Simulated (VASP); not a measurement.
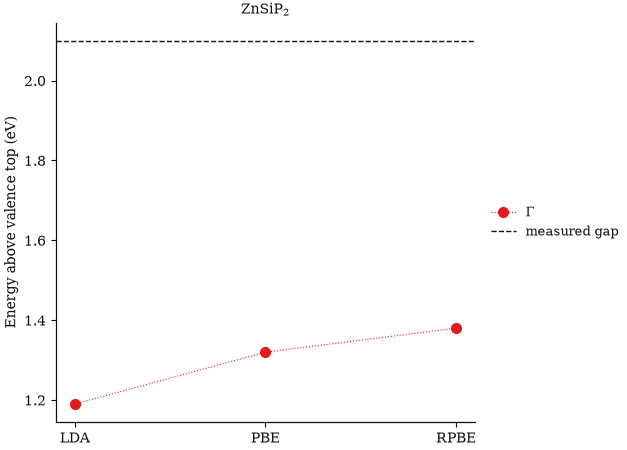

Lowest conduction level at Γ, counted from the valence-band top at Γ, by several methods on one cell of chalcopyrite-type ZnSiP2, space group I-42d (No. 122), 8 atoms in the primitive cell; a = 5.373 Å, c = 10.460 Å (tetragonal axes). All runs are without spin-orbit coupling and carry no moments. The dashed line is the measured gap, 2.10 eV (arXiv:1506.05371).

```
method  program  Γ (eV)
   LDA     VASP    1.19
   PBE     VASP    1.32
  RPBE     VASP    1.38
```

Question: Estimate the r2SCAN values. It was run as: r2SCAN, VASP PAW PBE potentials, release 64 (Zn, P, Si), 7×7×7 k mesh, 600 eV cutoff, Gaussian smearing of 0.05 eV (VASP 6.6.1).

Answer: A meta-GGA of this kind opens the gap over the LDA and GGA values shown, the highest of which is 1.38 eV (RPBE) at Γ. r2SCAN gives 1.57 eV at Γ, which is +0.25 eV from PBE at Γ.

Question: How far does each method lie from the measured gap?

Answer: The misses are −0.91 eV for LDA, −0.78 eV for PBE, −0.72 eV for RPBE and −0.53 eV for r2SCAN. r2SCAN is closest on these settings. The measured value also holds zero-point and thermal shifts, which these runs lack.

Question: How do the methods rank at Γ?

Answer: From low to high: LDA 1.19, PBE 1.32, RPBE 1.38, r2SCAN 1.57 eV.

Settings. LDA: VASP PAW LDA potentials, release 64 (Zn, P, Si), 5×5×5 k mesh, 520 eV cutoff, Fermi-Dirac smearing of 0.05 eV (VASP). PBE: VASP PAW PBE potentials, release 64 (Zn, P, Si), 5×5×5 k mesh, 520 eV cutoff, Fermi-Dirac smearing of 0.05 eV (VASP). RPBE: VASP PAW PBE potentials, release 64 (Zn, P, Si), 5×5×5 k mesh, 520 eV cutoff, Fermi-Dirac smearing of 0.05 eV (VASP 6.6.1).

These are four of the 9 methods that were run on this cell. LDA, GGA and most meta-GGA functionals understate gaps. The cell is a database's computed one. RPBE and r2SCAN: the PAW data sets were made with another functional.

Wall-clock times with 8 atoms in the input, where recorded: PBE band structure, 11 min; LDA band structure, 12 min; RPBE band structure, 12 min; r2SCAN cell relaxation, 19 min. They ran on one MPI rank of Intel Xeon Platinum 8259CL (Skylake/Cascade Lake) or Intel Xeon Platinum 8488C (Sapphire Rapids). Launch command: `mpirun -np 1 vasp_std > vasp.out`. Each time covers all that its run computed. The hosts were shared with other jobs, which can slow a run.
